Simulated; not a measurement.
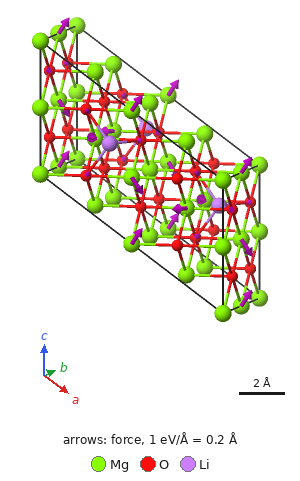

Starting geometry of a defect cell of composition LiMg$_{8}$O$_{8}$ with the computed forces as purple arrows. Style: ball-and-stick. Shown: the conventional cell (2 times the calculation's cell) (origin shifted), slightly off an axis. Lengths and directions refer to the drawn axes.

It is an interstitial Li in Fm-3m MgO. The run was meant to prepare an end point of a later path (interstitial hop) calculation, from a guessed geometry.

Computed with DFT PBE-D3(BJ), scalar-relativistic, plane waves, PAW.

Input
```yaml
crystal:
  lattice:
    - [0.0, 4.2993, 4.2993]
    - [4.2993, 0.0, 4.2993]
    - [4.2993, 4.2993, 0.0]
  atoms:
    - { symbol: Mg, position: [0.0, 0.0, 0.0] }
    - { symbol: O, position: [0.25, 0.25, 0.25] }
    - { symbol: Mg, position: [0.0, 0.0, 0.5] }
    - { symbol: O, position: [0.25, 0.25, 0.75] }
    - { symbol: Mg, position: [0.0, 0.5, 0.0] }
    - { symbol: O, position: [0.25, 0.75, 0.25] }
    - { symbol: Mg, position: [0.0, 0.5, 0.5] }
    - { symbol: O, position: [0.25, 0.75, 0.75] }
    - { symbol: Mg, position: [0.5, 0.0, 0.0] }
    - { symbol: O, position: [0.75, 0.25, 0.25] }
    - { symbol: Mg, position: [0.5, 0.0, 0.5] }
    - { symbol: O, position: [0.75, 0.25, 0.75] }
    - { symbol: Mg, position: [0.5, 0.5, 0.0] }
    - { symbol: O, position: [0.75, 0.75, 0.25] }
    - { symbol: Mg, position: [0.5, 0.5, 0.5] }
    - { symbol: O, position: [0.75, 0.75, 0.75] }
    - { symbol: Li, position: [0.8791883, 0.8674504, 0.3799427], spin: 1.0 }
magnetization:
  spin_polarized: true
basis:
  ecutwfc: 420.0
kpoints:
  mp_grid: { grid: [2, 2, 2] }
hamiltonian:
  xc: pbe
  dispersion: d3bj
scf:
  occupations: { method: gaussian, width: 0.02 }
  lower_state_search: "off"
relax:
  f_tol: 0.03
  max_steps: 60
  adjacent_minimum: "off"
```

Run as
```bash
dft run input.yaml --threads 2 --pin off --max-ram 5120MiB --backend cpu --events-out ev --progress --plain --runs-dir out
```

Question: What follows when this structure is relaxed?

Answer: It isn't relaxed: the largest force vector, on Mg7, is 4.79 eV/Å. The atoms end up moving mostly along the starting forces (cosine between the two patterns 0.99). The energy falls by 1.747 eV per cell of the calculation in 4 accepted moves (5 points after the start). The largest force component goes from 2.8 to 0.02 eV/Å. 1 step only repeated the SCF at the same geometry. The largest moves, 0.19 Å, are those of Mg3 and Mg7. Mg7 goes along [1 0 −1]. Largest moves by element: Mg 0.19 Å, O 0.05 Å, Li 0.04 Å. The lattice vectors keep their values. Near-neighbour distances that change, for instance: Mg1–Mg11 3.040 → 2.739 Å, Mg7–Li17 1.824 → 2.046 Å, Mg3–Li17 1.854 → 2.046 Å, Mg11–Li17 1.883 → 2.047 Å. Bond angles that change, for instance: O4–Mg1–O14 180.0° → 170.6°, O6–Mg1–O10 90.0° → 82.9°, Mg1–O12–Mg3 90.0° → 83.4°.

Limits of the set-up: the k-point mesh may be coarse for a cell with partly filled bands; the periodic images lie only 6.1 Å apart, so the values are limited by the cell's size.

The PBE-D3(BJ) relaxation behind this (17 atoms in its input) took 31 s of wall time on 2 threads of Arm Neoverse V2. The host was shared with other jobs. The program was a development build.
